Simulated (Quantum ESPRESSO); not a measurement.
Geometry relaxation of SnO (part 1 of 2)

SnO (P1, 4 atoms in the cell), computed with Kohn-Sham DFT of a periodic cell, PBE with D3(BJ), unnamed-code NC SR PBE, no spin polarisation (Quantum ESPRESSO 7.5).

The structure derives from a Materials Project entry.

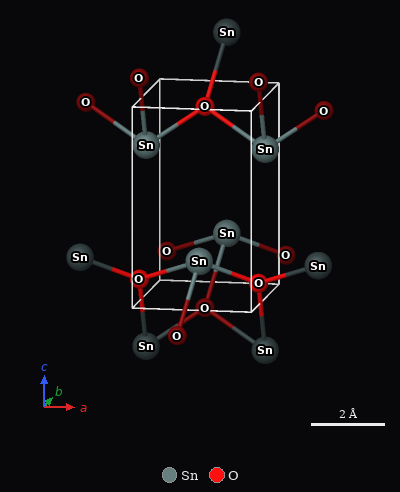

**Figure 1.** The input geometry (ball-and-stick view of the cell of the calculation, set on other vectors, seen slightly off an axis; neighbours outside the cell are drawn fainter). An atom can appear more than once, as a periodic image. Near neighbours in the periodic cell (some may lie outside the picture): Sn has 3 O at 1.87 to 2.36 Å; O has 3 Sn at 1.87 to 2.36 Å.

Input:
```
&CONTROL
  calculation = 'relax'
  prefix = 'pwscf'
  outdir = './tmp'
  pseudo_dir = './pseudo'
  tprnfor = .true.
  disk_io = 'low'
  nstep = 40
  forc_conv_thr = 0.0004
  etot_conv_thr = 1d-05
/
&SYSTEM
  ibrav = 0
  nat = 4
  ntyp = 2
  ecutwfc = 91
  nbnd = 28
  occupations = 'smearing'
  smearing = 'mp'
  degauss = 0.01469973
  vdw_corr = 'grimme-d3'
  dftd3_version = 4
/
&ELECTRONS
  conv_thr = 8d-10
  electron_maxstep = 120
  mixing_beta = 0.5
/
&IONS
  ion_dynamics = 'bfgs'
/
ATOMIC_SPECIES
Sn   118.7100 Sn.upf
O     15.9990 O.upf
CELL_PARAMETERS angstrom
   3.3550050000    0.0000000000    0.0000000000
   0.0000000000    5.6741040000    0.0000000000
   0.0000000000    0.0000000000    4.2219700000
ATOMIC_POSITIONS crystal
Sn     0.9942260600    0.2556959800    0.5245450100
Sn     0.4503046500    0.7641722500    0.9482459700
O      0.9979983900    0.8908422500    0.7512572200
O      0.5574709100    0.0892895200    0.2759538100
K_POINTS automatic
4 2 3 0 0 0
```

Hardware: 1 thread of Intel Xeon (Sapphire Rapids), 16 GiB of memory available, shared host.

Launch command:
```bash
OMP_NUM_THREADS=1 pw.x -in pw.in > pw.out
```

Output:
```
This program is part of the open-source Quantum ESPRESSO suite
     for quantum simulation of materials; please cite
         "P. Giannozzi et al., J. Phys.:Condens. Matter 21 395502 (2009);
         "P. Giannozzi et al., J. Phys.:Condens. Matter 29 465901 (2017);
         "P. Giannozzi et al., J. Chem. Phys. 152 154105 (2020);
          URL
     in publications or presentations arising from this work. More details at

     G-vector sticks info
     --------------------
     sticks:   dense  smooth     PW     G-vecs:    dense   smooth      PW
     Sum        1975    1975    563                63627    63627    9635

     Using Slab Decomposition

     bravais-lattice index     =            0
     lattice parameter (alat)  =       6.3400  a.u.
     unit-cell volume          =     542.3782 (a.u.)^3
     number of atoms/cell      =            4
     number of atomic types    =            2
     number of electrons       =        40.00
     number of Kohn-Sham states=           28
     kinetic-energy cutoff     =      91.0000  Ry
     charge density cutoff     =     364.0000  Ry
     scf convergence threshold =      8.0E-10
     mixing beta               =       0.5000
     number of iterations used =            8  plain     mixing
     energy convergence thresh.=      1.0E-05
     force convergence thresh. =      4.0E-04
     Exchange-correlation= PBE
                           (   1   4   3   4   0   0   0)
     nstep                     =           40

     celldm(1)=   6.340041  celldm(2)=   0.000000  celldm(3)=   0.000000
     celldm(4)=   0.000000  celldm(5)=   0.000000  celldm(6)=   0.000000

     crystal axes: (cart. coord. in units of alat)
               a(1) = (   1.000000   0.000000   0.000000 )
               a(2) = (   0.000000   1.691236   0.000000 )
               a(3) = (   0.000000   0.000000   1.258409 )

     reciprocal axes: (cart. coord. in units 2 pi/alat)
               b(1) = (  1.000000  0.000000  0.000000 )
               b(2) = (  0.000000  0.591284  0.000000 )
               b(3) = (  0.000000  0.000000  0.794654 )

     PseudoPot. # 1 for Sn read from file:
     Sn.upf
     Pseudo is Norm-conserving + core correction, Zval = 14.0
    unnamed make-channels, of a published file: Generated using ONCVPSP code by D. R.
     Using radial grid of 1640 points, 10 beta functions with:
                l(1) =   0
                l(2) =   0
                l(3) =   0
                l(4) =   1
                l(5) =   1
                l(6) =   1
                l(7) =   2
                l(8) =   2
                l(9) =   3
               l(10) =   3

     PseudoPot. # 2 for O  read from file:
     O.upf
     Pseudo is Norm-conserving + core correction, Zval =  6.0
    unnamed make-channels, of a published file: Generated using ONCVPSP code by D. R.
     Using radial grid of  936 points,  5 beta functions with:
                l(1) =   0
                l(2) =   0
                l(3) =   1
                l(4) =   1
                l(5) =   2

     atomic species   valence    mass     pseudopotential
     Sn               14.00   118.71000     Sn( 1.00)
     O                 6.00    15.99900     O ( 1.00)

     No symmetry found

   Cartesian axes

     site n.     atom                  positions (alat units)
         1        Sn     tau(   1) = (   0.9942261   0.4324422   0.6600924  )
         2        Sn     tau(   2) = (   0.4503046   1.2923953   1.1932817  )
         3        O      tau(   3) = (   0.9979984   1.5066242   0.9453892  )
         4        O      tau(   4) = (   0.5574709   0.1510096   0.3472629  )

     --------------------------------------------
     DFT-D3 Dispersion Correction (3-body terms):
     --------------------------------------------
       Reference C6 values for interpolation:

         atom   Coordination number   C6
         O          0.000            31.01
         O          0.993            25.63
         O          1.989            20.74
         Sn         0.000          1255.14
         Sn         0.951          1084.09
         Sn         1.950          1010.83
         Sn         2.926           818.29
         Sn         3.912           672.20

       Values used:

         atom   Coordination number  R0_AB[au]  C6      C8
         Sn         4.585            3.957    672.22  84370.79
         Sn         4.743            3.957    672.21  84369.56
         O          2.818            2.345     20.74    418.58
         O          2.559            2.345     20.74    418.60

         Molecular C6 ( Ry / a.u.^6 ) =      3650.25

     number of k points=    14  Methfessel-Paxton smearing, width (Ry)=  0.0147
                       cart. coord. in units 2pi/alat
        k(    1) = (   0.0000000   0.0000000   0.0000000), wk =   0.0833333
        k(    2) = (   0.0000000   0.0000000   0.2648846), wk =   0.1666667
        k(    3) = (   0.0000000  -0.2956418   0.0000000), wk =   0.0833333
        k(    4) = (   0.0000000  -0.2956418   0.2648846), wk =   0.1666667
        k(    5) = (   0.2500000   0.0000000   0.0000000), wk =   0.1666667
        k(    6) = (   0.2500000   0.0000000   0.2648846), wk =   0.1666667
        k(    7) = (   0.2500000  -0.2956418   0.0000000), wk =   0.1666667
        k(    8) = (   0.2500000  -0.2956418   0.2648846), wk =   0.1666667
        k(    9) = (  -0.5000000   0.0000000   0.0000000), wk =   0.0833333
        k(   10) = (  -0.5000000   0.0000000   0.2648846), wk =   0.1666667
        k(   11) = (  -0.5000000  -0.2956418   0.0000000), wk =   0.0833333
        k(   12) = (  -0.5000000  -0.2956418   0.2648846), wk =   0.1666667
        k(   13) = (  -0.2500000   0.0000000   0.2648846), wk =   0.1666667
        k(   14) = (  -0.2500000   0.2956418   0.2648846), wk =   0.1666667

     Dense  grid:    63627 G-vectors     FFT dimensions: (  40,  72,  50)

     Initial potential from superposition of free atoms

     starting charge      39.9969, renormalised to      40.0000
     Starting wfcs are   26 randomized atomic wfcs +    2 random wfcs

     Self-consistent Calculation

     iteration #  1     ecut=    91.00 Ry     beta= 0.50
     Davidson diagonalization with overlap
     ethr =  1.00E-02,  avg # of iterations = 10.3

     total energy              =    -392.20910393 Ry
     estimated scf accuracy    <       1.35739505 Ry

     iteration #  2     ecut=    91.00 Ry     beta= 0.50
     Davidson diagonalization with overlap
     ethr =  3.39E-03,  avg # of iterations =  2.1

     total energy              =    -392.47262698 Ry
     estimated scf accuracy    <       1.63246118 Ry

     iteration #  3     ecut=    91.00 Ry     beta= 0.50
     Davidson diagonalization with overlap
     ethr =  3.39E-03,  avg # of iterations =  1.5

     total energy              =    -392.77353725 Ry
     estimated scf accuracy    <       0.04051654 Ry

     iteration #  4     ecut=    91.00 Ry     beta= 0.50
     Davidson diagonalization with overlap
     c_bands:  2 eigenvalues not converged
     ethr =  1.01E-04,  avg # of iterations = 11.9

     total energy              =    -392.78638305 Ry
     estimated scf accuracy    <       0.01147841 Ry

     iteration #  5     ecut=    91.00 Ry     beta= 0.50
     Davidson diagonalization with overlap
     ethr =  2.87E-05,  avg # of iterations =  7.6

     total energy              =    -392.78835640 Ry
     estimated scf accuracy    <       0.00127209 Ry

     iteration #  6     ecut=    91.00 Ry     beta= 0.50
     Davidson diagonalization with overlap
     c_bands:  1 eigenvalues not converged
     ethr =  3.18E-06,  avg # of iterations = 11.6

     total energy              =    -392.78856613 Ry
     estimated scf accuracy    <       0.00038796 Ry

     iteration #  7     ecut=    91.00 Ry     beta= 0.50
     Davidson diagonalization with overlap
     ethr =  9.70E-07,  avg # of iterations =  2.0

     total energy              =    -392.78864967 Ry
     estimated scf accuracy    <       0.00001242 Ry

     iteration #  8     ecut=    91.00 Ry     beta= 0.50
     Davidson diagonalization with overlap
     ethr =  3.11E-08,  avg # of iterations =  5.8

     total energy              =    -392.78865467 Ry
     estimated scf accuracy    <       0.00001119 Ry

     iteration #  9     ecut=    91.00 Ry     beta= 0.50
     Davidson diagonalization with overlap
     ethr =  2.80E-08,  avg # of iterations =  1.5

     total energy              =    -392.78865597 Ry
     estimated scf accuracy    <       0.00000040 Ry

     iteration # 10     ecut=    91.00 Ry     beta= 0.50
     Davidson diagonalization with overlap
     ethr =  1.00E-09,  avg # of iterations =  7.7

     total energy              =    -392.78865651 Ry
     estimated scf accuracy    <       0.00000018 Ry

[... 155 further cycles ...]
     iteration #  8     ecut=    91.00 Ry     beta= 0.50
     Davidson diagonalization with overlap
     ethr =  5.86E-13,  avg # of iterations =  3.6

     total energy              =    -392.85331511 Ry
     estimated scf accuracy    <          2.9E-11 Ry

     iteration #  9     ecut=    91.00 Ry     beta= 0.50
     Davidson diagonalization with overlap
     ethr =  1.00E-13,  avg # of iterations =  4.1

     End of self-consistent calculation

          k = 0.0000 0.0000 0.0000 (  7963 PWs)   bands (ev):

   -13.8249 -13.4989 -13.4117 -13.3870 -13.3590 -13.3263 -13.3087 -13.2965
   -13.2615 -13.2494 -11.3446  -9.5985  -0.1108   1.6520   3.2687   3.5782
     3.9317   4.7869   5.4266   7.4670  10.0683  10.6138  13.3535  13.3725
    15.4729  15.4848  16.1164  16.7026

          k = 0.0000 0.0000 0.2649 (  7960 PWs)   bands (ev):

   -13.7603 -13.5941 -13.3955 -13.3844 -13.3707 -13.3650 -13.2957 -13.2826
   -13.2734 -13.2594 -10.8842 -10.0205   0.1667   1.1396   3.4267   3.8979
     4.2828   4.5086   5.7733   6.0928   9.9904  10.5503  12.1421  13.3148
    15.4078  15.4836  17.4076  18.9679

          k = 0.0000-0.2956 0.0000 (  7980 PWs)   bands (ev):

   -13.8172 -13.5031 -13.4047 -13.3837 -13.3621 -13.3346 -13.2983 -13.2890
   -13.2733 -13.2573 -11.3304  -9.6129  -0.6777   3.1658   3.3614   3.3990
     3.6089   4.7650   5.8504   6.0140  10.8501  11.3504  12.2851  12.5707
    14.3189  15.6585  16.9758  17.6240

          k = 0.0000-0.2956 0.2649 (  7976 PWs)   bands (ev):

   -13.7570 -13.5973 -13.3926 -13.3843 -13.3741 -13.3706 -13.2895 -13.2771
   -13.2765 -13.2617 -10.8729 -10.0225  -0.2597   1.1958   3.9150   3.9900
     4.4997   4.5637   5.9309   6.0845   9.1304  10.0623  12.9826  13.8895
    14.7454  16.0711  17.3064  17.6279

          k = 0.2500 0.0000 0.0000 (  7971 PWs)   bands (ev):

   -13.8092 -13.5784 -13.4000 -13.3849 -13.3700 -13.3328 -13.3213 -13.3024
   -13.2837 -13.2553 -10.8288  -9.5688  -0.0320   1.5290   2.8311   2.9098
     4.3117   4.9899   5.2394   7.3518  11.0311  11.2047  11.9771  12.6068
    14.2786  14.4593  15.8308  17.0278

          k = 0.2500 0.0000 0.2649 (  7947 PWs)   bands (ev):

   -13.7727 -13.6622 -13.3994 -13.3936 -13.3600 -13.3475 -13.3068 -13.2918
   -13.2717 -13.2569 -10.4870  -9.8562   0.2368   0.9490   2.8066   3.2980
     4.4723   4.8653   5.5050   6.4303  10.4867  11.3707  11.9796  12.3969
    13.1269  14.1694  17.1924  17.6452

          k = 0.2500-0.2956 0.0000 (  7926 PWs)   bands (ev):

   -13.8092 -13.5802 -13.4041 -13.3825 -13.3629 -13.3351 -13.3165 -13.3080
   -13.2752 -13.2610 -10.8173  -9.5820  -0.4527   1.9139   2.9588   3.3759
     3.8541   5.0131   6.0900   6.3247  10.0056  11.8033  12.5645  12.6385
    13.7612  14.6942  16.3609  17.6688

          k = 0.2500-0.2956 0.2649 (  7956 PWs)   bands (ev):

   -13.7694 -13.6572 -13.4038 -13.3919 -13.3571 -13.3475 -13.3057 -13.2965
   -13.2705 -13.2631 -10.4772  -9.8586  -0.0257   1.0487   2.6291   3.3170
     4.7954   4.8050   6.1556   6.4529  10.1738  10.5442  11.3797  12.6446
    14.0457  14.5551  17.7006  17.8153

          k =-0.5000 0.0000 0.0000 (  7928 PWs)   bands (ev):

   -13.7776 -13.7765 -13.3722 -13.3712 -13.3370 -13.3361 -13.3333 -13.3301
   -13.2389 -13.2347  -9.9383  -9.9365   0.3258   0.3376   2.9393   2.9449
     4.8606   4.8654   6.1416   6.1497  10.0751  10.0910  13.0005  13.0113
    14.0897  14.0991  16.6874  16.7008

          k =-0.5000 0.0000 0.2649 (  7950 PWs)   bands (ev):

   -13.7978 -13.7970 -13.3937 -13.3925 -13.3244 -13.3202 -13.3104 -13.3093
   -13.2368 -13.2327  -9.8863  -9.8853   0.2020   0.2096   3.1704   3.1757
     4.5626   4.5650   6.2893   6.2972   9.7407   9.7485  11.9847  11.9884
    14.3146  14.3229  16.5348  16.5418

          k =-0.5000-0.2956 0.0000 (  7916 PWs)   bands (ev):

   -13.7831 -13.7820 -13.3701 -13.3682 -13.3360 -13.3344 -13.3314 -13.3291
   -13.2356 -13.2316  -9.9396  -9.9379   0.2119   0.2204   3.0812   3.0868
     4.7838   4.7877   6.4888   6.5031   9.3554   9.3663  13.7537  13.7632
    14.7106  14.7334  15.9936  16.0110

          k =-0.5000-0.2956 0.2649 (  7940 PWs)   bands (ev):

   -13.7927 -13.7919 -13.3878 -13.3867 -13.3257 -13.3232 -13.3179 -13.3175
   -13.2381 -13.2339  -9.8838  -9.8828   0.1932   0.1997   3.0650   3.0690
     4.3731   4.3762   6.8820   6.8899   9.5617   9.5703  12.0760  12.0817
    13.8687  13.8794  17.4476  17.4547

          k =-0.2500 0.0000 0.2649 (  7947 PWs)   bands (ev):

   -13.7727 -13.6623 -13.3994 -13.3936 -13.3599 -13.3475 -13.3068 -13.2917
   -13.2716 -13.2570 -10.4868  -9.8564   0.2375   0.9483   2.8062   3.2986
     4.4724   4.8651   5.5050   6.4301  10.4868  11.3707  11.9803  12.3969
    13.1264  14.1694  17.1917  17.6453

          k =-0.2500 0.2956 0.2649 (  7956 PWs)   bands (ev):

   -13.7693 -13.6573 -13.4037 -13.3920 -13.3570 -13.3475 -13.3057 -13.2965
   -13.2705 -13.2631 -10.4769  -9.8588  -0.0252   1.0479   2.6290   3.3177
     4.7954   4.8049   6.1555   6.4529  10.1735  10.5444  11.3794  12.6448
    14.0454  14.5556  17.7005  17.8158

     the Fermi energy is     8.2934 ev

!    total energy              =    -392.85331511 Ry
     estimated scf accuracy    <          5.5E-12 Ry
     smearing contrib. (-TS)   =       0.00000000 Ry
     internal energy E=F+TS    =    -392.85331511 Ry

     The total energy is F=E-TS. E is the sum of the following terms:
     one-electron contribution =    -168.11442350 Ry
     hartree contribution      =     110.59450023 Ry
     xc contribution           =    -115.42022554 Ry
     ewald contribution        =    -219.85509464 Ry
     DFT-D3 Dispersion         =      -0.05807166 Ry

     convergence has been achieved in   9 iterations

     Forces acting on atoms (cartesian axes, Ry/au):

     atom    1 type  1   force =     0.00028534   -0.00031317    0.00012350
     atom    2 type  1   force =    -0.00038496   -0.00052364    0.00054257
     atom    3 type  2   force =    -0.00020608    0.00052973   -0.00062518
     atom    4 type  2   force =     0.00030569    0.00030708   -0.00004090

     Total force =     0.001347     Total SCF correction =     0.000014
     Energy error            =      6.9E-06 Ry
     Gradient error          =      6.3E-04 Ry/Bohr

     number of scf cycles    =  18
     number of bfgs steps    =  17

     energy             old  =    -392.8533082367 Ry
     energy             new  =    -392.8533151073 Ry

     CASE: energy            _new < energy            _old

     new trust radius        =       0.0024314245 bohr
     new conv_thr            =            8.0E-12 Ry

ATOMIC_POSITIONS (crystal)
Sn               0.9993021794        0.2317236054        0.5102082804
Sn               0.5006600223        0.7684012665        1.0100777243
O                1.0006137480        0.8952016199        0.7396924005
O                0.4994240604        0.1046735082        0.2400236048

     NEW-OLD atomic charge density approx. for the potential

     Self-consistent Calculation

     iteration #  1     ecut=    91.00 Ry     beta= 0.50
     Davidson diagonalization with overlap
     ethr =  1.00E-06,  avg # of iterations =  5.4

     Threshold (ethr) on eigenvalues was too large:
     Diagonalizing with lowered threshold

     Davidson diagonalization with overlap
     ethr =  5.93E-09,  avg # of iterations =  7.7

     total energy              =    -392.85331721 Ry
     estimated scf accuracy    <       0.00000093 Ry

     iteration #  2     ecut=    91.00 Ry     beta= 0.50
     Davidson diagonalization with overlap
     ethr =  2.32E-09,  avg # of iterations =  2.0

     total energy              =    -392.85331733 Ry
     estimated scf accuracy    <       0.00000010 Ry

     iteration #  3     ecut=    91.00 Ry     beta= 0.50
     Davidson diagonalization with overlap
     ethr =  2.55E-10,  avg # of iterations =  3.1

     total energy              =    -392.85331736 Ry
     estimated scf accuracy    <       0.00000005 Ry

     iteration #  4     ecut=    91.00 Ry     beta= 0.50
     Davidson diagonalization with overlap
     ethr =  1.13E-10,  avg # of iterations =  2.8

     total energy              =    -392.85331737 Ry
     estimated scf accuracy    <          5.0E-09 Ry

     iteration #  5     ecut=    91.00 Ry     beta= 0.50
     Davidson diagonalization with overlap
     ethr =  1.26E-11,  avg # of iterations =  5.4

     total energy              =    -392.85331738 Ry
     estimated scf accuracy    <          1.0E-09 Ry

     iteration #  6     ecut=    91.00 Ry     beta= 0.50
     Davidson diagonalization with overlap
     ethr =  2.58E-12,  avg # of iterations =  4.3

     total energy              =    -392.85331738 Ry
     estimated scf accuracy    <          2.9E-10 Ry
```

Run time: the PBE+D3(BJ) relaxation behind this (4 atoms in its input) needed 17 min on one thread of Intel Xeon Platinum 8488C (Sapphire Rapids). The machine was shared with other jobs.
